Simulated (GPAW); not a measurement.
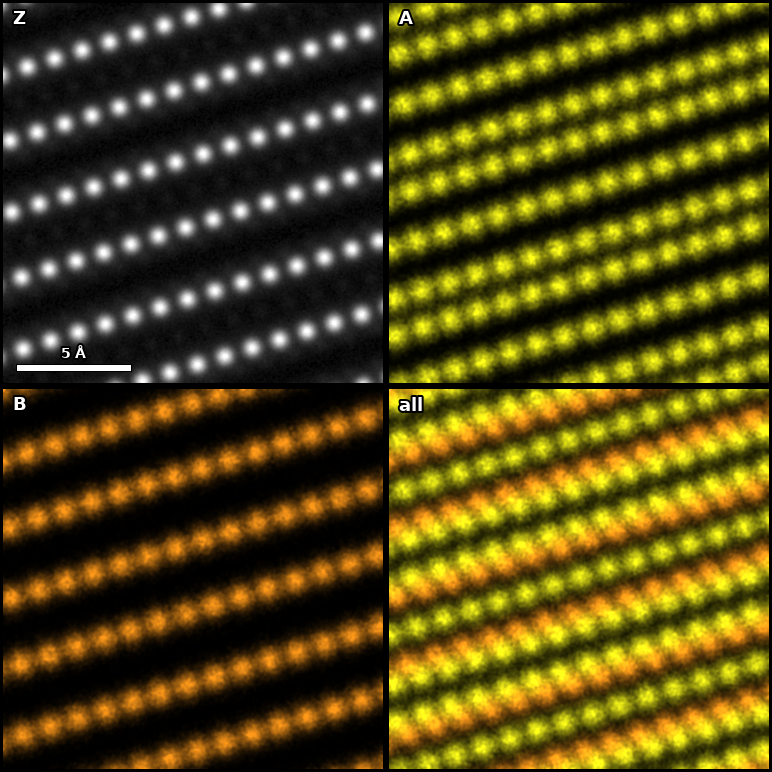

Bi2O3 (P-3m1, No. 164) along [310]. Panel Z: The image is simulated as a sum over atoms of Z^1.7, blurred by a 0.52 Å probe (no channelling). The probe carries 25 % of its weight in a tail 2.5 times as wide. The display is stretched by a gamma of 0.65; percentages refer to the linear signal. Shot noise was added. The other panels are simulated element maps (the number of atoms of one element along the beam, blurred by 0.9 Å, with counting noise; each on its own scale, no channelling); the last overlays them. Structure: a cell listed in the Materials Project, as set up for an electronic-structure calculation.

```
CELL_PARAMETERS angstrom
3.85352 0.00000 0.00000
-1.92676 3.33725 0.00000
0.00000 0.00000 5.92726
ATOMIC_POSITIONS crystal
Bi 0.33333 0.66667 0.24352
Bi 0.66667 0.33333 0.75648
O 0.00000 0.00000 0.00000
O 0.33333 0.66667 0.63152
O 0.66667 0.33333 0.36848
```

Which element does each lettered map show?

Answer. A: O, B: Bi. The projected cell (1.26 × 5.93 Å, 90°) holds 5 columns: 3 of O and 2 of Bi. No column is shared by two of the mapped elements.

Time and hardware: the PBE single point behind this (5 atoms in its input) needed 2.3 min on one thread of Arm Neoverse V1. The host was shared with other jobs, which can slow a run.
